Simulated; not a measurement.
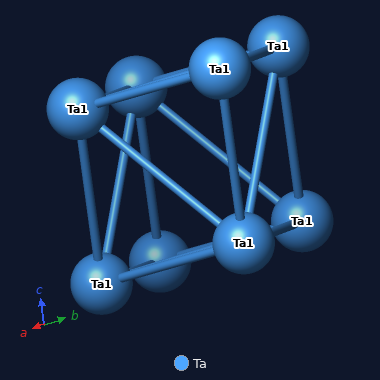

The system is Ta (Fm-3m, No. 225; 1 atom in the cell); the picture shows the reference structure. The cell is strained homogeneously, by one strain along x and y and another along z, with fractional coordinates fixed (x, y and z along the cube axes). Coordinates scanned: (1) strain along x and y; (2) strain along z. The grid has 5 × 5 points. Energies: meV/atom, counted from the unstrained cell. The reference cell is the one listed in the database, not relaxed at this level. Computed with an electronic-structure code, DFT PBEsol, scalar-relativistic, plane waves, PAW. Settings: cutoff 420 eV, k-mesh 20×20×20, gaussian smearing 0.15 eV, no spin polarisation.

Its coordinates:

```yaml
crystal:
  lattice:
    - [0.00000, 2.11000, 2.11000]
    - [2.11000, 0.00000, 2.11000]
    - [2.11000, 2.11000, 0.00000]
  atoms:
    - { symbol: Ta, position: [0.00000, 0.00000, 0.00000] }
```

Range: strain along x and y from −5.0 to 5.0 %; strain along z from −5.0 to 5.0 %.

What landscape does the calculation give?

The lowest grid point is at strain along x and y = −5.0 %, strain along z = 5.0 %, −53 meV/atom from the unstrained cell. It lies at the edge of the scanned range, so the true minimum may lie outside. The energy also falls towards the edge at strain along x and y = 2.5 %, strain along z = −5.0 % (19 meV/atom above the lowest), where a further well may lie outside the range. The highest grid point, strain along x and y = 5.0 %, strain along z = 5.0 %, lies 369 meV/atom above the lowest.

```
strain along z ↓, strain along x and y →  −5.0  −2.5  0.0  2.5  5.0
                                     5.0   −53   −24   51  166  316
                                     2.5   −18   −23   21  109  235
                                     0.0    32   −10    0   58  157
                                    −2.5    98    13  −14   11   81
                                    −5.0   176    44  −24  −35    6
```

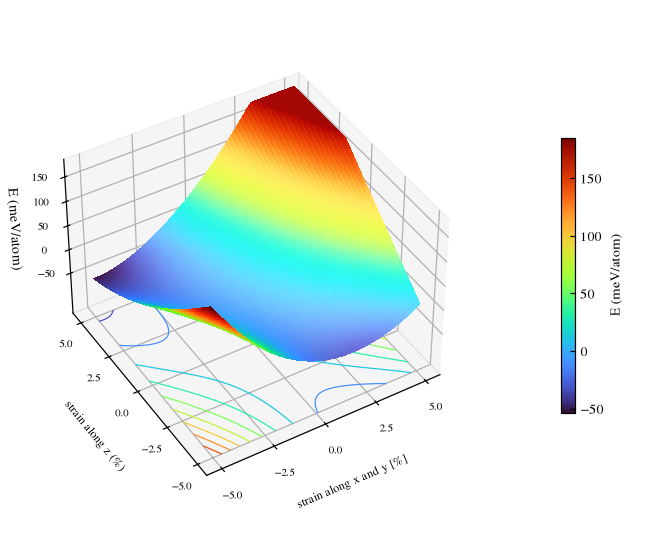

The picture shows a relief with its contours projected below, the highest walls cut off. Between grid points the surface is interpolated.
